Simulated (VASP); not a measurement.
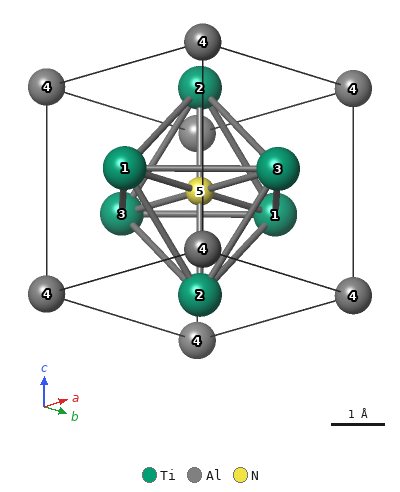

**Figure 1.** The structure as given in the input (ball-and-stick view of the cell of the calculation, seen at an oblique angle; atoms are numbered from 1 in the order of the input).

**Run report: Ti3AlN, geometry relaxation (part 1 of 2)**

The run: geometry relaxation of Ti3AlN (5 atoms in the cell). Method and program: Kohn-Sham DFT of a periodic cell, PBE, VASP PAW PBE potentials, recommended, no spin polarisation (VASP 6.6.1).

The structure derives from a Materials Project entry. It belongs to a series of runs on one base structure; here: structure from a database (Pm-3m, No. 221).

**INCAR**
```
PREC     = Accurate       # precision mode
ENCUT    = 600            # plane-wave cutoff, eV
EDIFF    = 1E-6           # SCF threshold, eV
ISMEAR   = 0              # smearing method
SIGMA    = 0.1            # smearing width, eV
LREAL    = False          # projectors in reciprocal space
LASPH    = True           # aspherical terms in the spheres
NELM     = 100            # most SCF steps
ALGO     = Fast           # electronic algorithm
ISIF     = 3              # what is computed and relaxed
LWAVE    = False          # write WAVECAR
LCHARG   = False          # write CHGCAR
GGA      = PE             # functional
IBRION   = 2              # ionic algorithm
NSW      = 100            # ionic steps
EDIFFG   = -0.01          # ionic threshold
```

**KPOINTS**
```
regular mesh
0
Gamma
  10 10 10
```

**POSCAR**
```
Ti3AlN
1.0
    4.1170086900      0.0000000000      0.0000000000
    0.0000000000      4.1170086900      0.0000000000
    0.0000000000      0.0000000000      4.1170086900
Ti Al N
3 1 1
Direct
    0.5000000000      0.0000000000      0.5000000000
    0.5000000000      0.5000000000      0.0000000000
    0.0000000000      0.5000000000      0.5000000000
    0.0000000000      0.0000000000      0.0000000000
    0.5000000000      0.5000000000      0.5000000000
```

Hardware: 1 thread of Intel Xeon (Sapphire Rapids), 288 GiB of memory available, shared host.

Run as:
```bash
cat potpaw_PBE.64/Ti_sv/POTCAR potpaw_PBE.64/Al/POTCAR potpaw_PBE.64/N/POTCAR > POTCAR
mpirun -np 1 vasp_std > vasp.out
```

**OSZICAR**
```
N       E                     dE             d eps       ncg     rms          rms(c)
DAV:   1     0.581986538355E+03    0.58199E+03   -0.24428E+04  2912   0.219E+03
DAV:   2     0.385950647203E+02   -0.54339E+03   -0.53741E+03  2914   0.617E+02
DAV:   3    -0.406590421225E+02   -0.79254E+02   -0.78386E+02  4974   0.193E+02
DAV:   4    -0.481762873189E+02   -0.75172E+01   -0.74099E+01  4336   0.533E+01
DAV:   5    -0.485990022715E+02   -0.42271E+00   -0.41987E+00  4560   0.120E+01    0.230E+01
RMM:   6    -0.401903834727E+02    0.84086E+01   -0.54291E+01  3819   0.485E+01    0.587E+00
RMM:   7    -0.402225539119E+02   -0.32170E-01   -0.53874E+00  4030   0.132E+01    0.403E+00
RMM:   8    -0.402955360414E+02   -0.72982E-01   -0.14920E+00  4212   0.630E+00    0.220E+00
RMM:   9    -0.403166570026E+02   -0.21121E-01   -0.50264E-01  3967   0.536E+00    0.837E-01
RMM:  10    -0.403403615116E+02   -0.23705E-01   -0.28037E-01  4398   0.260E+00    0.312E-01
RMM:  11    -0.403496201825E+02   -0.92587E-02   -0.10557E-01  4552   0.149E+00    0.387E-01
RMM:  12    -0.403516503195E+02   -0.20301E-02   -0.33624E-02  4251   0.117E+00    0.970E-02
RMM:  13    -0.403533546296E+02   -0.17043E-02   -0.18633E-02  4706   0.613E-01    0.273E-02
RMM:  14    -0.403539981126E+02   -0.64348E-03   -0.68344E-03  5013   0.369E-01    0.142E-02
RMM:  15    -0.403544313198E+02   -0.43321E-03   -0.45121E-03  4985   0.266E-01    0.157E-02
RMM:  16    -0.403546625264E+02   -0.23121E-03   -0.25092E-03  4703   0.204E-01    0.296E-02
RMM:  17    -0.403548252205E+02   -0.16269E-03   -0.17818E-03  4422   0.158E-01    0.215E-02
RMM:  18    -0.403549465030E+02   -0.12128E-03   -0.12520E-03  4340   0.134E-01    0.384E-02
RMM:  19    -0.403550034773E+02   -0.56974E-04   -0.79158E-04  4508   0.124E-01    0.123E-02
RMM:  20    -0.403550664527E+02   -0.62975E-04   -0.70725E-04  4213   0.941E-02    0.793E-03
RMM:  21    -0.403551002359E+02   -0.33783E-04   -0.37915E-04  3912   0.749E-02    0.876E-03
RMM:  22    -0.403551334619E+02   -0.33226E-04   -0.35860E-04  3771   0.636E-02    0.989E-03
RMM:  23    -0.403551519716E+02   -0.18510E-04   -0.21393E-04  3583   0.547E-02    0.950E-03
RMM:  24    -0.403551715913E+02   -0.19620E-04   -0.20178E-04  3641   0.484E-02    0.104E-02
RMM:  25    -0.403551848423E+02   -0.13251E-04   -0.13204E-04  3686   0.434E-02    0.130E-02
RMM:  26    -0.403551950000E+02   -0.10158E-04   -0.11608E-04  3003   0.367E-02    0.125E-02
RMM:  27    -0.403552003255E+02   -0.53255E-05   -0.77711E-05  3559   0.344E-02    0.109E-02
RMM:  28    -0.403552056237E+02   -0.52982E-05   -0.73697E-05  3338   0.309E-02    0.793E-03
RMM:  29    -0.403552094126E+02   -0.37889E-05   -0.46381E-05  2690   0.261E-02    0.751E-03
RMM:  30    -0.403552133483E+02   -0.39357E-05   -0.44700E-05  2870   0.237E-02    0.728E-03
RMM:  31    -0.403552157173E+02   -0.23690E-05   -0.29985E-05  2981   0.218E-02    0.644E-03
RMM:  32    -0.403552177512E+02   -0.20339E-05   -0.29044E-05  2976   0.199E-02    0.519E-03
RMM:  33    -0.403552187569E+02   -0.10057E-05   -0.19862E-05  3079   0.188E-02    0.316E-03
RMM:  34    -0.403552200873E+02   -0.13304E-05   -0.18133E-05  2352   0.156E-02    0.249E-03
RMM:  35    -0.403552209092E+02   -0.82186E-06   -0.12915E-05  2876   0.157E-02    0.115E-03
RMM:  36    -0.403552218038E+02   -0.89463E-06   -0.11699E-05  2254   0.132E-02    0.816E-04
RMM:  37    -0.403552223852E+02   -0.58145E-06   -0.75965E-06  2043   0.118E-02
   1 F= -.40355222E+02 E0= -.40345045E+02  d E =-.403552E+02
       N       E                     dE             d eps       ncg     rms          rms(c)
DAV:   1    -0.404741972532E+02   -0.11898E+00   -0.31283E+00  3576   0.214E+01    0.288E+00
RMM:   2    -0.403416907767E+02    0.13251E+00   -0.68260E-01  3599   0.763E+00    0.732E-01
RMM:   3    -0.403565803458E+02   -0.14890E-01   -0.26616E-01  3868   0.282E+00    0.344E-01
RMM:   4    -0.403540733466E+02    0.25070E-02   -0.30497E-02  3890   0.140E+00    0.148E-01
RMM:   5    -0.403541170909E+02   -0.43744E-04   -0.11944E-02  4425   0.710E-01    0.402E-02
RMM:   6    -0.403545757230E+02   -0.45863E-03   -0.36292E-03  4941   0.362E-01    0.315E-02
RMM:   7    -0.403547356318E+02   -0.15991E-03   -0.11628E-03  4766   0.186E-01    0.204E-02
RMM:   8    -0.403548219876E+02   -0.86356E-04   -0.85525E-04  4593   0.150E-01    0.100E-02
RMM:   9    -0.403548589897E+02   -0.37002E-04   -0.39221E-04  4707   0.967E-02    0.933E-03
RMM:  10    -0.403548827759E+02   -0.23786E-04   -0.25937E-04  4508   0.683E-02    0.559E-03
RMM:  11    -0.403548957382E+02   -0.12962E-04   -0.14908E-04  4156   0.525E-02    0.509E-03
RMM:  12    -0.403549047813E+02   -0.90431E-05   -0.10905E-04  3945   0.455E-02    0.978E-04
RMM:  13    -0.403549122010E+02   -0.74197E-05   -0.83120E-05  3460   0.361E-02    0.147E-03
RMM:  14    -0.403549169287E+02   -0.47278E-05   -0.57810E-05  3418   0.312E-02    0.190E-03
RMM:  15    -0.403549212701E+02   -0.43414E-05   -0.49025E-05  3436   0.266E-02    0.140E-03
RMM:  16    -0.403549239839E+02   -0.27138E-05   -0.32152E-05  2963   0.229E-02    0.133E-03
RMM:  17    -0.403549265733E+02   -0.25894E-05   -0.29708E-05  2947   0.205E-02    0.180E-03
RMM:  18    -0.403549282298E+02   -0.16564E-05   -0.19467E-05  2678   0.183E-02    0.209E-03
RMM:  19    -0.403549299363E+02   -0.17065E-05   -0.19303E-05  2617   0.166E-02    0.240E-03
RMM:  20    -0.403549309295E+02   -0.99316E-06   -0.12073E-05  2433   0.151E-02    0.257E-03
RMM:  21    -0.403549320213E+02   -0.10918E-05   -0.12746E-05  2562   0.141E-02    0.280E-03
RMM:  22    -0.403549326234E+02   -0.60210E-06   -0.76529E-06  2280   0.127E-02
   2 F= -.40354933E+02 E0= -.40344532E+02  d E =0.289762E-03
       N       E                     dE             d eps       ncg     rms          rms(c)
DAV:   1    -0.403885465020E+02   -0.33614E-01   -0.82141E-01  3390   0.109E+01    0.148E+00
RMM:   2    -0.403541415575E+02    0.34405E-01   -0.16949E-01  3579   0.384E+00    0.387E-01
RMM:   3    -0.403575921609E+02   -0.34506E-02   -0.66675E-02  3830   0.144E+00    0.177E-01
RMM:   4    -0.403570342332E+02    0.55793E-03   -0.77339E-03  3839   0.718E-01    0.716E-02
RMM:   5    -0.403571198682E+02   -0.85635E-04   -0.28749E-03  4385   0.351E-01    0.198E-02
RMM:   6    -0.403572357304E+02   -0.11586E-03   -0.78927E-04  4817   0.179E-01    0.186E-02
RMM:   7    -0.403572862868E+02   -0.50556E-04   -0.28346E-04  4720   0.947E-02    0.809E-03
RMM:   8    -0.403573178448E+02   -0.31558E-04   -0.19111E-04  4624   0.648E-02    0.504E-03
RMM:   9    -0.403573258195E+02   -0.79747E-05   -0.69950E-05  4288   0.441E-02    0.275E-03
RMM:  10    -0.403573315410E+02   -0.57215E-05   -0.61412E-05  3661   0.308E-02    0.288E-03
RMM:  11    -0.403573342343E+02   -0.26934E-05   -0.29473E-05  3299   0.247E-02    0.128E-03
RMM:  12    -0.403573369700E+02   -0.27357E-05   -0.27129E-05  3061   0.210E-02    0.660E-04
RMM:  13    -0.403573383056E+02   -0.13356E-05   -0.15613E-05  2792   0.175E-02    0.627E-04
RMM:  14    -0.403573394048E+02   -0.10992E-05   -0.13315E-05  2782   0.153E-02    0.110E-03
RMM:  15    -0.403573401730E+02   -0.76815E-06   -0.97523E-06  2618   0.138E-02
   3 F= -.40357340E+02 E0= -.40347044E+02  d E =-.211779E-02
```

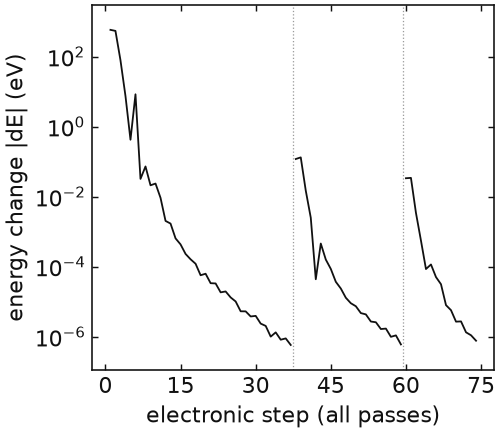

**Figure 2.** Convergence of the self-consistent field: energy change |dE| against the electronic step. Each stretch between dotted lines is the SCF of one geometry step of a relaxation. The 3 ionic steps take 15 to 37 electronic steps each. The density is held fixed in the first few steps, and dE rises again when its update begins.

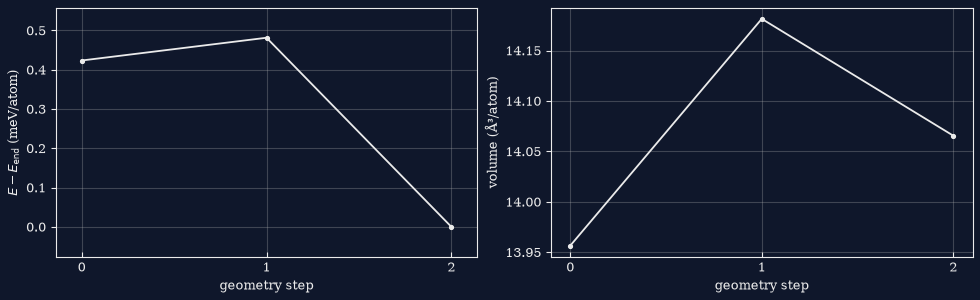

**Figure 3.** Progress of the relaxation, step by step (steps are counted from 0). Over 2 geometry steps the energy falls by 0.4 meV per atom. All forces vanish by symmetry, so only the cell relaxes. The atoms keep their places relative to the cell (all moves are under 0.005 Å). Cell: a = b = c 4.117 → 4.128 Å (+0.3 %). Volume +0.8 %. Distances before and after: Ti1–Ti2 2.911 → 2.919 Å, Ti1–N5 2.059 → 2.064 Å. The space group stays Pm-3m (No. 221). (Atoms are counted from 1 in the order of the input.)

**Parts of OUTCAR**
```
PREC = Accurate
   ENCUT = 600
   EDIFF = 1E-6
   ISMEAR = 0
   LREAL = False
   LASPH = True
   NELM = 100
   ISIF = 3
   GGA = PE
   IBRION = 2
   NSW = 100
   EDIFFG = -0.01

 ion  position               nearest neighbor table
   1  0.500  0.000  0.500-   5 2.06   5 2.06   4 2.91   2 2.91   2 2.91   4 2.91   2 2.91   3 2.91
                             3 2.91   2 2.91   3 2.91   4 2.91   4 2.91   3 2.91
   2  0.500  0.500  0.000-   5 2.06   5 2.06   4 2.91   1 2.91   1 2.91   3 2.91   3 2.91   1 2.91
                             4 2.91   1 2.91   3 2.91   4 2.91   3 2.91   4 2.91
   3  0.000  0.500  0.500-   5 2.06   5 2.06   4 2.91   1 2.91   2 2.91   4 2.91   1 2.91   4 2.91
                             4 2.91   1 2.91   2 2.91   2 2.91   2 2.91   1 2.91
   4  0.000  0.000  0.000-   1 2.91   2 2.91   3 2.91   1 2.91   3 2.91   2 2.91   3 2.91   3 2.91
                             1 2.91   2 2.91   1 2.91   2 2.91
   5  0.500  0.500  0.500-   1 2.06   2 2.06   3 2.06   2 2.06   1 2.06   3 2.06

  LATTYP: Found a simple cubic cell.
 ALAT       =     4.1170086900

  Lattice vectors:

 A1 = (   4.1170086900,   0.0000000000,   0.0000000000)
 A2 = (   0.0000000000,   4.1170086900,   0.0000000000)
 A3 = (   0.0000000000,   0.0000000000,   4.1170086900)

Analysis of symmetry for initial positions (statically):
=====================================================================
 Subroutine PRICEL returns:
 Original cell was already a primitive cell.

 Routine SETGRP: Setting up the symmetry group for a
 simple cubic supercell.

 Subroutine GETGRP returns: Found 48 space group operations
 (whereof 48 operations were pure point group operations)
 out of a pool of 48 trial point group operations.

The static configuration has the point symmetry O_h .

Analysis of symmetry for dynamics (positions and initial velocities):
=====================================================================
 Subroutine PRICEL returns:
 Original cell was already a primitive cell.

 Routine SETGRP: Setting up the symmetry group for a
 simple cubic supercell.

 Subroutine GETGRP returns: Found 48 space group operations
 (whereof 48 operations were pure point group operations)
 out of a pool of 48 trial point group operations.

The dynamic configuration has the point symmetry O_h .

 Subroutine INISYM returns: Found 48 space group operations
 (whereof 48 operations are pure point group operations),
 and found     1 'primitive' translations

----------------------------------------------------------------------------------------

                                     Primitive cell

  volume of cell :      69.7823

  direct lattice vectors                    reciprocal lattice vectors
     4.117008690  0.000000000  0.000000000     0.242894799  0.000000000  0.000000000
     0.000000000  4.117008690  0.000000000     0.000000000  0.242894799  0.000000000
     0.000000000  0.000000000  4.117008690     0.000000000  0.000000000  0.242894799

  length of vectors
     4.117008690  4.117008690  4.117008690     0.242894799  0.242894799  0.242894799

  position of ions in fractional coordinates (direct lattice)
     0.500000000  0.000000000  0.500000000
     0.500000000  0.500000000  0.000000000
     0.000000000  0.500000000  0.500000000
     0.000000000  0.000000000  0.000000000
     0.500000000  0.500000000  0.500000000

  ion indices of the primitive-cell ions
   primitive index   ion index
                 1           1
                 2           2
                 3           3
                 4           4
                 5           5

----------------------------------------------------------------------------------------

 KPOINTS: regular mesh

Automatic generation of k-mesh.
 Grid dimensions read from file:
 generate k-points for:   10   10   10

 Generating k-lattice:

  Cartesian coordinates                     Fractional coordinates (reciprocal lattice)
     0.024289480  0.000000000  0.000000000     0.100000000  0.000000000  0.000000000
     0.000000000  0.024289480  0.000000000     0.000000000  0.100000000  0.000000000
     0.000000000  0.000000000  0.024289480     0.000000000  0.000000000  0.100000000

  Length of vectors
     0.024289480  0.024289480  0.024289480

  Shift w.r.t. Gamma in fractional coordinates (k-lattice)
     0.000000000  0.000000000  0.000000000

 Subroutine IBZKPT returns following result:
 ===========================================

 Found     56 irreducible k-points:

 Following reciprocal coordinates:
            Coordinates               Weight
  0.000000  0.000000  0.000000      1.000000
  0.100000  0.000000  0.000000      6.000000
  0.200000  0.000000  0.000000      6.000000
  0.300000  0.000000  0.000000      6.000000
  0.400000  0.000000  0.000000      6.000000
  0.500000  0.000000  0.000000      3.000000
  0.100000  0.100000  0.000000     12.000000
  0.200000  0.100000  0.000000     24.000000
  0.300000  0.100000  0.000000     24.000000
  0.400000  0.100000  0.000000     24.000000
  0.500000  0.100000  0.000000     12.000000
  0.200000  0.200000  0.000000     12.000000
  0.300000  0.200000  0.000000     24.000000
  0.400000  0.200000  0.000000     24.000000
  0.500000  0.200000  0.000000     12.000000
  0.300000  0.300000  0.000000     12.000000
  0.400000  0.300000  0.000000     24.000000
  0.500000  0.300000  0.000000     12.000000
  0.400000  0.400000  0.000000     12.000000
  0.500000  0.400000  0.000000     12.000000
  0.500000  0.500000  0.000000      3.000000
  0.100000  0.100000  0.100000      8.000000
  0.200000  0.100000  0.100000     24.000000
  0.300000  0.100000  0.100000     24.000000
 [... further k-points ...]
```

Cost: the PBE cell relaxation behind this (5 atoms in its input) took 7.8 min of wall time on one MPI rank of Intel Xeon Platinum 8488C (Sapphire Rapids). The machine was shared with other jobs.
